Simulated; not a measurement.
System: HBr, space group Cmc2_1 (No. 36).

The given structure:
```
CELL_PARAMETERS angstrom
-3.29802 -2.65444 0.00000
0.00000 0.00000 -5.19607
6.59604 -10.61776 0.00000
ATOMIC_POSITIONS crystal
H 0.64024 0.19255 0.15347
H 0.30690 0.19255 0.48680
H 0.97357 0.19255 0.82014
H 0.02643 0.69255 0.84656
H 0.69310 0.69255 0.17990
H 0.35976 0.69255 0.51323
Br 0.50869 0.98645 0.08769
Br 0.17536 0.98645 0.42103
Br 0.84202 0.98645 0.75436
Br 0.15798 0.48645 0.91234
Br 0.82464 0.48645 0.24567
Br 0.49131 0.48645 0.57901
```

How it was computed, with an electronic-structure code: rigid slide of a crystal across a plane by tilting cell vector c, one fault a cell, unrelaxed, by plane-wave density functional theory with PAW datasets, free energies less that of the undisturbed cell; scalar-relativistic. Level: PBEsol, no spin polarisation.

- wave cutoff: 420 eV
- k mesh: 5×5×2
- occupations: Gaussian
- smearing width: 0.05 eV
- k shift: (0, 0, 0) (mesh steps)
- start: relaxed
- height of the cut: 0 (fraction of cell vector c)
- slip vector: (1, -1) (multiples of cell vectors a and b)

Predict the fault energy, shear traction and gap on the k mesh against slip. The slip takes the values 0.0000, 0.0833, 0.1667, 0.2500, 0.3333, 0.4167, 0.5000, 0.5833, 0.6667, 0.7500, 0.8333, 0.9167.

The highest fault energy among the points, a lower bound to the barrier to rigid slip along this vector, is 3030 mJ/m² at slip 0.5; no local minimum, hence no metastable fault, shows among the points. The shear traction goes from 0.01 GPa at slip 0.0000 to −0.94 GPa at 0.9167, not monotonically, with a high of 20.96 GPa at 0.4167 and a low of −20.98 GPa at 0.6667. The gap on the k mesh stays open and runs from 4.776 eV at slip 0.0000 to 4.809 eV at 0.9167, with its least value, 2.048 eV, at 0.5000. The spacing at cut is 2.17 Å.

```csv
slip (fraction of the slip vector),fault energy (mJ/m²),shear traction (GPa),gap on the k mesh (eV)
0.0000,0.0,0.01,4.776
0.0833,16.3,0.66,4.723
0.1667,98.5,2.66,4.515
0.2500,376.0,7.98,3.997
0.3333,1060.9,16.83,3.206
0.4167,2176.5,20.96,2.395
0.5000,3026.5,5.94,2.048
0.5833,2689.2,-16.47,2.471
0.6667,1546.3,-20.98,3.331
0.7500,594.9,-12.30,4.148
0.8333,151.0,-4.36,4.673
0.9167,20.5,-0.94,4.809
```

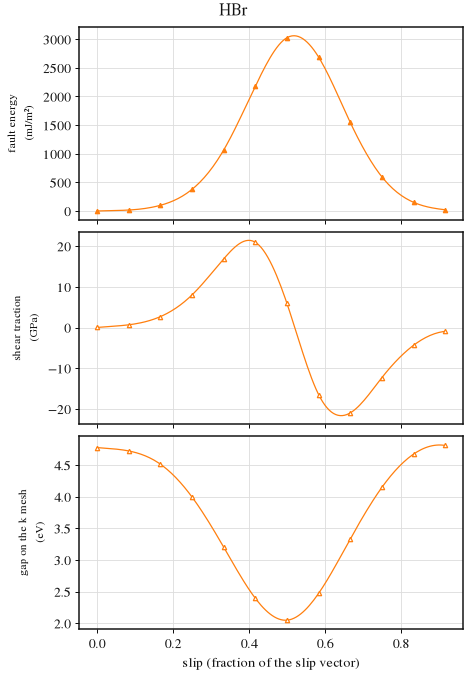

Caveats: odd k mesh can miss points on the zone edge.

Cost: 12 of the runs behind this (PBEsol single point; inputs of 12 atoms) needed 2.8 to 5.2 s of wall time each (median 3.5 s), on 2 threads of AMD EPYC 9R45 (Zen 5). Launch command: `dft run input.yaml --threads 2 --pin off --max-ram 5120MiB --backend cpu --events-out ev --progress --plain --runs-dir out`. The hosts were shared, and the program was a development build.
